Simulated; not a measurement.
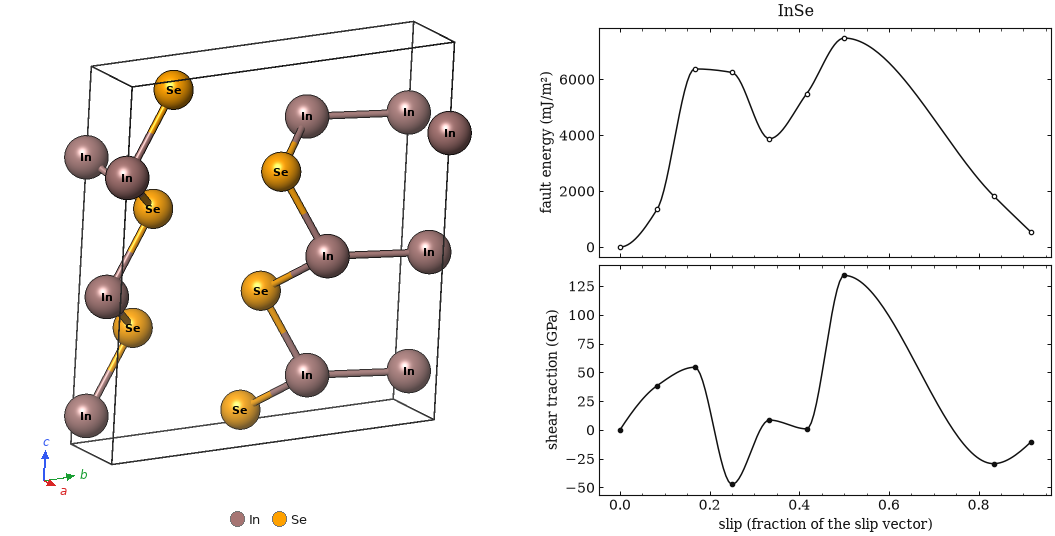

The plot gives the computed fault energy and shear traction against slip for InSe, space group R3m (No. 160). The cell is drawn beside the plot.

Starting cell:
```
CELL_PARAMETERS angstrom
2.00000 -3.46410 0.00000
2.00000 -1.15470 -8.31667
10.00000 3.46410 0.00000
ATOMIC_POSITIONS crystal
In 0.00000 0.00000 0.75905
In 0.33333 0.00000 0.09238
In 0.66667 0.00000 0.42572
In 0.14960 0.66340 0.79645
In 0.48293 0.66340 0.12978
In 0.81627 0.66340 0.46312
Se 0.82067 0.15350 0.96422
Se 0.15400 0.15350 0.29755
Se 0.48733 0.15350 0.63088
Se 0.10667 0.51000 0.03572
Se 0.44000 0.51000 0.36905
Se 0.77333 0.51000 0.70238
```

Computed with an electronic-structure code: rigid slide of a crystal across a plane by tilting cell vector c, one fault a cell, unrelaxed, by plane-wave density functional theory with PAW datasets, free energies less that of the undisturbed cell; scalar-relativistic. Level: PBEsol, no spin polarisation.

| setting | value |
| --- | --- |
| wave cutoff | 420 eV |
| k mesh | 9×4×4 |
| occupations | Gaussian |
| smearing width | 0.03 eV |
| k shift | (0, 0, 0) (mesh steps) |
| start | as given |
| height of the cut | 0 (fraction of cell vector c) |
| slip vector | (1, 1) (multiples of cell vectors a and b) |

How high is the barrier to slip, and is there a metastable fault?

Answer. The highest fault energy among the points, a lower bound to the barrier to rigid slip along this vector, is 7480 mJ/m² at slip 0.5; a local minimum of 3870 mJ/m² at slip 0.333 lies on this line, which needn't make it a metastable fault.

How does the shear traction vary with slip?

Answer. It goes from 0 GPa at slip 0.0000 to −10 GPa at 0.9167, not monotonically, with a low of −47 GPa at 0.2500 and a high of 134 GPa at 0.5000.

What does the calculation give for the spacing at cut?

Answer. 0.736 Å.

Limits of the calculation: atoms far too close at some points of the scan; narrow smearing for a metal; odd k mesh can miss points on the zone edge; reference crystal is not relaxed.

Run times: 9 of the runs behind this (PBEsol single point; inputs of 12 atoms) took 69 to 98 s of wall time each (median 79 s), on 2 threads of Intel Xeon 6975P-C (Granite Rapids). Launch command: `dft run input.yaml --threads 2 --pin off --max-ram 5120MiB --backend cpu --events-out ev --progress --plain --runs-dir out`. The hosts were shared, and the program was a development build.
